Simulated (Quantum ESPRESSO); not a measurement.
## Band-structure run of WTe2 (part 3 of 3)

The same run, continued: WTe2 (12 atoms in the cell); Kohn-Sham DFT of a periodic cell, PBE, SSSP 1.3 efficiency PBE, no spin polarisation (Quantum ESPRESSO 7.5); cutoff 748.31 eV, 8×5×2 k-mesh, fermi-dirac of 0.05 eV. The structure derives from an entry of the Crystallography Open Database.

Geometry of the input (Å; fractional positions):
```
3.4960  0.0000  0.0000
0.0000  6.2820  0.0000
0.0000  0.0000  14.0700
W  0.0000  0.9005  0.5000
W  0.5000  0.0995  0.0000
W  0.5000  0.5414  0.5149
W  0.0000  0.4586  0.0149
Te 0.5000  0.8002  0.3600
Te 0.0000  0.1998  0.8600
Te 0.0000  0.8517  0.1107
Te 0.5000  0.1483  0.6107
Te 0.5000  0.3559  0.1551
Te 0.0000  0.6441  0.6551
Te 0.0000  0.2941  0.4035
Te 0.5000  0.7059  0.9035
```

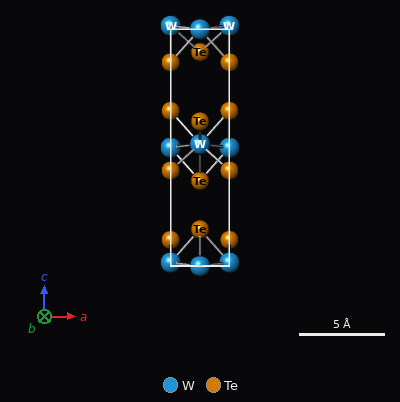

*The structure as given in the input (ball-and-stick view of the cell of the calculation, along the b axis).*

### What the program printed, continued
```
   -63.9637 -63.9637 -63.9397 -63.9397 -28.3439 -28.3439 -28.3383 -28.3383
   -28.2172 -28.2172 -28.1597 -28.1597 -28.0590 -28.0590 -27.9335 -27.9335
    -1.9637  -1.9637  -1.5056  -1.5056  -1.3024  -1.3024  -0.6858  -0.6858
     4.8496   4.8496   5.3552   5.3552   5.6183   5.6183   5.9584   5.9584
     6.2543   6.2543   6.4508   6.4508   7.0669   7.0669   7.1804   7.1804
     7.9231   7.9231   8.3192   8.3192   8.6190   8.6190   8.8558   8.8558
     9.0132   9.0132   9.3835   9.3835  10.7703  10.7703  11.4635  11.4635
    11.8713  11.8713  12.2492  12.2492  12.6864  12.6864  12.9128  12.9128
    13.2289  13.2289  14.0479

          k = 0.3750 0.0000 0.0000 ( 14360 PWs)   bands (ev):

   -63.9575 -63.9575 -63.9445 -63.9445 -28.3721 -28.3721 -28.3628 -28.3628
   -28.2021 -28.2021 -28.1750 -28.1750 -28.0282 -28.0282 -27.9550 -27.9550
    -1.7418  -1.5183  -1.2671  -0.9918  -0.6677  -0.6355  -0.3648  -0.3302
     4.7723   4.7734   5.0013   5.0895   5.1535   5.2504   5.5486   5.7670
     6.1647   6.2614   6.2903   6.5243   6.5771   6.7626   6.7822   6.8559
     7.2691   7.6249   7.8210   7.9067   8.0257   8.2536   8.3507   8.5163
     8.8567   9.1240   9.1665   9.2160  10.9963  11.3283  11.5410  11.5673
    11.8356  11.9708  11.9890  12.0107  12.4457  12.4653  12.5287  13.1453
    13.6078  13.7694  14.0724

          k = 0.3750 0.0000-0.1242 ( 14368 PWs)   bands (ev):

   -63.9575 -63.9575 -63.9445 -63.9445 -28.3721 -28.3721 -28.3628 -28.3628
   -28.2021 -28.2021 -28.1750 -28.1750 -28.0282 -28.0282 -27.9550 -27.9550
    -1.6585  -1.6585  -1.1010  -1.1010  -0.6535  -0.6535  -0.3458  -0.3458
     4.7604   4.7604   5.0375   5.0375   5.2040   5.2040   5.7249   5.7249
     6.2087   6.2087   6.3100   6.3100   6.6350   6.6350   6.8737   6.8737
     7.4302   7.4302   7.8916   7.8916   8.1856   8.1856   8.4482   8.4482
     8.9492   8.9492   9.1911   9.1911  11.0939  11.0939  11.5308  11.5308
    11.8314  11.8314  12.1802  12.1802  12.3874  12.3874  12.9212  12.9212
    13.8975  13.8977  14.0833

          k = 0.3750 0.1113 0.0000 ( 14366 PWs)   bands (ev):

   -63.9575 -63.9575 -63.9445 -63.9445 -28.3730 -28.3730 -28.3634 -28.3634
   -28.2020 -28.2020 -28.1748 -28.1748 -28.0272 -28.0272 -27.9549 -27.9549
    -1.6552  -1.4410  -1.2178  -0.9768  -0.7915  -0.7261  -0.4013  -0.3512
     4.3735   4.4183   5.0127   5.1432   5.2483   5.3030   5.4439   5.8133
     5.9207   6.1880   6.5421   6.6396   6.7327   6.8011   6.9125   7.0157
     7.4979   7.6760   8.0106   8.0817   8.1918   8.3694   8.4308   8.6028
     8.7437   8.9074   9.0909   9.2591  11.0167  11.2733  11.6794  11.7178
    11.8241  11.9596  12.1382  12.1961  12.5609  12.5997  12.6947  12.9775
    13.2566  13.6150  13.9967

          k = 0.3750 0.1113-0.1242 ( 14376 PWs)   bands (ev):

   -63.9575 -63.9575 -63.9445 -63.9445 -28.3730 -28.3730 -28.3634 -28.3634
   -28.2020 -28.2020 -28.1748 -28.1748 -28.0272 -28.0272 -27.9549 -27.9549
    -1.5756  -1.5756  -1.0680  -1.0680  -0.7629  -0.7629  -0.3740  -0.3740
     4.3958   4.3958   5.0383   5.0383   5.2738   5.2738   5.6722   5.6722
     6.0741   6.0741   6.5920   6.5920   6.7223   6.7223   6.9361   6.9361
     7.6249   7.6249   8.0607   8.0607   8.2844   8.2844   8.5363   8.5363
     8.8013   8.8013   9.1723   9.1723  11.1087  11.1087  11.7045  11.7045
    11.8223  11.8223  12.2217  12.2217  12.5703  12.5703  12.9207  12.9207
    13.5700  13.5701  13.9833

          k = 0.3750 0.2226 0.0000 ( 14377 PWs)   bands (ev):

   -63.9575 -63.9575 -63.9445 -63.9445 -28.3742 -28.3742 -28.3643 -28.3643
   -28.2018 -28.2018 -28.1745 -28.1745 -28.0255 -28.0255 -27.9547 -27.9547
    -1.4218  -1.2448  -1.1137  -1.0768  -0.9556  -0.9366  -0.4643  -0.4236
     4.1851   4.2401   4.6997   4.7590   5.1565   5.2127   5.6998   5.7668
     5.8332   6.1979   6.5637   6.6898   6.8547   7.1788   7.2371   7.2976
     7.8994   7.9253   8.1568   8.2229   8.2629   8.3744   8.5394   8.5665
     8.9004   9.0068   9.0565   9.2317  11.1055  11.2425  11.7210  11.7580
    12.0133  12.0740  12.1821  12.3285  12.5547  12.6541  12.8788  13.0050
    13.2320  13.5081  13.7809

          k = 0.3750 0.2226-0.1242 ( 14372 PWs)   bands (ev):

   -63.9575 -63.9575 -63.9445 -63.9445 -28.3742 -28.3742 -28.3643 -28.3643
   -28.2018 -28.2018 -28.1745 -28.1745 -28.0255 -28.0255 -27.9547 -27.9547
    -1.3552  -1.3552  -1.0702  -1.0702  -0.9469  -0.9469  -0.4464  -0.4464
     4.2162   4.2162   4.7247   4.7247   5.1675   5.1675   5.6517   5.6517
     6.2270   6.2270   6.4878   6.4878   7.0450   7.0450   7.2575   7.2575
     7.9053   7.9053   8.1678   8.1678   8.3284   8.3284   8.5672   8.5672
     8.9601   8.9601   9.1472   9.1472  11.1985  11.1985  11.6679  11.6679
    11.9455  11.9455  12.3843  12.3843  12.6140  12.6140  13.0082  13.0082
    13.4966  13.4966  13.8553

          k =-0.5000 0.0000 0.0000 ( 14372 PWs)   bands (ev):

   -63.9513 -63.9513 -63.9500 -63.9500 -28.3818 -28.3818 -28.3764 -28.3764
   -28.1890 -28.1890 -28.1861 -28.1861 -27.9903 -27.9903 -27.9897 -27.9897
    -1.0533  -1.0533  -0.8592  -0.8592  -0.6408  -0.6408  -0.5770  -0.5770
     4.7523   4.7523   4.7968   4.7968   5.2359   5.2359   5.3652   5.3652
     5.9335   5.9335   6.1228   6.1228   7.0303   7.0303   7.2199   7.2199
     7.3321   7.3321   7.4379   7.4379   8.2877   8.2877   8.5672   8.5672
     8.6248   8.6248   8.6585   8.6585  11.6112  11.6112  11.7946  11.7946
    11.8790  11.8790  11.9152  11.9152  12.1836  12.1836  12.6954  12.6954
    14.0097  14.0097  14.1799

          k =-0.5000 0.0000-0.1242 ( 14352 PWs)   bands (ev):

   -63.9513 -63.9513 -63.9500 -63.9500 -28.3818 -28.3818 -28.3764 -28.3764
   -28.1890 -28.1890 -28.1861 -28.1861 -27.9903 -27.9903 -27.9897 -27.9897
    -1.0517  -1.0517  -0.8634  -0.8634  -0.6345  -0.6345  -0.5806  -0.5806
     4.7682   4.7682   4.8181   4.8181   5.1744   5.1744   5.3387   5.3387
     5.9668   5.9668   6.1803   6.1803   6.9943   6.9943   7.1326   7.1326
     7.3503   7.3503   7.5128   7.5128   8.3301   8.3301   8.4516   8.4516
     8.6241   8.6241   8.7364   8.7364  11.5402  11.5402  11.7634  11.7634
    11.9141  11.9141  12.0060  12.0060  12.0569  12.0569  12.6552  12.6552
    14.1460  14.1460  14.5185

          k =-0.5000 0.1113 0.0000 ( 14386 PWs)   bands (ev):

   -63.9513 -63.9513 -63.9500 -63.9500 -28.3827 -28.3827 -28.3773 -28.3773
   -28.1889 -28.1889 -28.1859 -28.1859 -27.9895 -27.9895 -27.9889 -27.9889
    -1.0438  -1.0438  -0.8874  -0.8874  -0.6083  -0.6083  -0.5458  -0.5458
     4.3239   4.3239   4.4051   4.4051   5.2208   5.2208   5.3711   5.3711
     6.2014   6.2014   6.4470   6.4470   7.1002   7.1002   7.2064   7.2064
     7.5678   7.5678   7.7268   7.7268   8.2928   8.2928   8.4170   8.4170
     8.7564   8.7564   8.7954   8.7954  11.6244  11.6244  11.7387  11.7387
    11.9705  11.9705  12.0236  12.0236  12.4028  12.4028  12.6773  12.6773
    13.7412  13.7412  14.1476

          k =-0.5000 0.1113-0.1242 ( 14368 PWs)   bands (ev):

   -63.9513 -63.9513 -63.9500 -63.9500 -28.3827 -28.3827 -28.3773 -28.3773
   -28.1889 -28.1889 -28.1859 -28.1859 -27.9895 -27.9895 -27.9889 -27.9889
    -1.0413  -1.0413  -0.8933  -0.8933  -0.5922  -0.5922  -0.5585  -0.5585
     4.3287   4.3287   4.4069   4.4069   5.2508   5.2508   5.3015   5.3015
     6.2452   6.2452   6.4826   6.4826   7.1323   7.1323   7.1537   7.1537
     7.4916   7.4916   7.7081   7.7081   8.3321   8.3321   8.4999   8.4999
     8.7201   8.7201   8.7987   8.7987  11.6362  11.6362  11.6822  11.6822
    11.9270  11.9270  12.1071  12.1071  12.1856  12.1856  12.7658  12.7658
    13.8307  13.8307  14.2886

          k =-0.5000 0.2226 0.0000 ( 14388 PWs)   bands (ev):

   -63.9513 -63.9513 -63.9500 -63.9500 -28.3841 -28.3841 -28.3787 -28.3787
   -28.1886 -28.1886 -28.1856 -28.1856 -27.9882 -27.9882 -27.9876 -27.9876
    -1.0201  -1.0201  -0.9345  -0.9345  -0.5476  -0.5476  -0.5077  -0.5077
     3.9245   3.9245   3.9795   3.9795   5.1734   5.1734   5.2615   5.2615
     6.4008   6.4008   6.5931   6.5931   7.4306   7.4306   7.4833   7.4833
     7.8386   7.8386   7.8616   7.8616   8.2392   8.2392   8.4025   8.4025
     9.0535   9.0535   9.1223   9.1223  11.5911  11.5911  11.6774  11.6774
    12.1631  12.1631  12.2588  12.2588  12.5426  12.5426  12.6798  12.6798
    13.6546  13.6547  13.8584

          k =-0.5000 0.2226-0.1242 ( 14396 PWs)   bands (ev):

   -63.9513 -63.9513 -63.9500 -63.9500 -28.3841 -28.3841 -28.3787 -28.3787
   -28.1886 -28.1886 -28.1856 -28.1856 -27.9882 -27.9882 -27.9876 -27.9876
    -1.0180  -1.0180  -0.9379  -0.9379  -0.5356  -0.5356  -0.5185  -0.5185
     3.9297   3.9297   3.9723   3.9723   5.1994   5.1994   5.2390   5.2390
     6.3960   6.3960   6.6185   6.6185   7.3026   7.3026   7.5800   7.5800
     7.7263   7.7263   7.9566   7.9566   8.3182   8.3182   8.3710   8.3710
     9.0501   9.0501   9.1270   9.1270  11.5642  11.5642  11.6802  11.6802
    12.0319  12.0319  12.2053  12.2053  12.4733  12.4733  12.8184  12.8184
    13.6786  13.6787  14.0867

     the Fermi energy is    10.2734 ev

!    total energy              =    -848.60683894 Ry
     estimated scf accuracy    <          1.2E-09 Ry
     smearing contrib. (-TS)   =      -0.00138687 Ry
     internal energy E=F+TS    =    -848.60545207 Ry

     The total energy is F=E-TS. E is the sum of the following terms:
     one-electron contribution =    -397.97725070 Ry
     hartree contribution      =     237.09348335 Ry
     xc contribution           =    -280.85863269 Ry
     ewald contribution        =    -406.86305202 Ry

     convergence has been achieved in  13 iterations

     negative rho (up, down):  2.765E-01 0.000E+00

     Forces acting on atoms (cartesian axes, Ry/au):

     atom    1 type  1   force =    -0.00000000   -0.00368715   -0.00067297
     atom    2 type  1   force =     0.00000000    0.00368715   -0.00067297
     atom    3 type  1   force =     0.00000000    0.00525099    0.00013358
     atom    4 type  1   force =    -0.00000000   -0.00525099    0.00013358
     atom    5 type  2   force =     0.00000000    0.00204026   -0.01708700
     atom    6 type  2   force =     0.00000000   -0.00204026   -0.01708700
     atom    7 type  2   force =     0.00000000    0.00032414    0.00651785
     atom    8 type  2   force =     0.00000000   -0.00032414    0.00651785
     atom    9 type  2   force =     0.00000000    0.00288524    0.01581154
     atom   10 type  2   force =     0.00000000   -0.00288524    0.01581154
     atom   11 type  2   force =     0.00000000   -0.00032230   -0.00470299
     atom   12 type  2   force =     0.00000000    0.00032230   -0.00470299

     Total force =     0.036357     Total SCF correction =     0.000084

     Computing stress (Cartesian axis) and pressure

     negative rho (up, down):  2.765E-01 0.000E+00
          total   stress  (Ry/bohr**3)                   (kbar)     P=       33.88
   0.00020766   0.00000000   0.00000000           30.55        0.00        0.00
   0.00000000   0.00021327   0.00000000            0.00       31.37        0.00
   0.00000000   0.00000000   0.00027010            0.00        0.00       39.73

=------------------------------------------------------------------------------=
   JOB DONE.
=------------------------------------------------------------------------------=
```

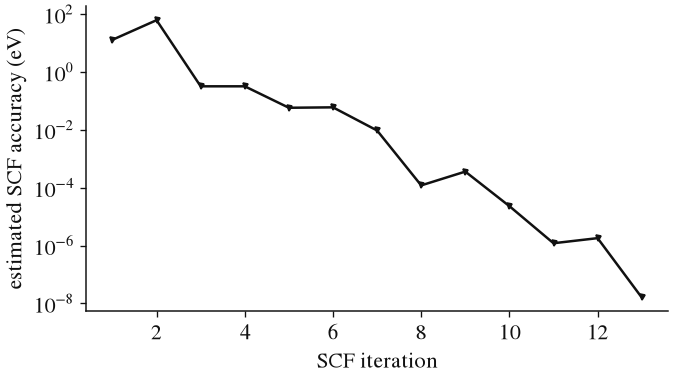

*Convergence of the self-consistent field: estimated SCF accuracy against the iteration.*

The field takes 13 iterations in all.

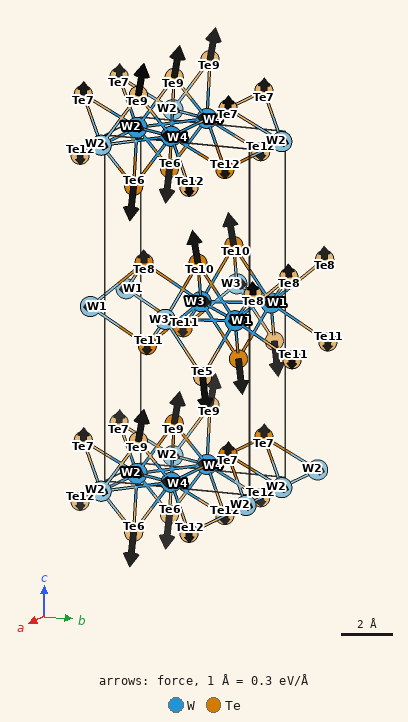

*Forces on the atoms as black arrows (ball-and-stick view of the cell of the calculation, seen slightly off an axis; neighbours outside the cell are drawn fainter; atoms are numbered from 1 in the order of the input).*

The largest act on Te5, Te6 (0.44 eV/Å); Te9, Te10 (0.41 eV/Å); Te7, Te8 (0.17 eV/Å); W3, W4 (0.14 eV/Å). The geometry is not a stationary point of this energy.

Cost: the PBE band structure behind this (12 atoms in its input) took 21 min (wall time) on 2 MPI ranks of Arm Neoverse V2. The host was shared, so the time is rough.
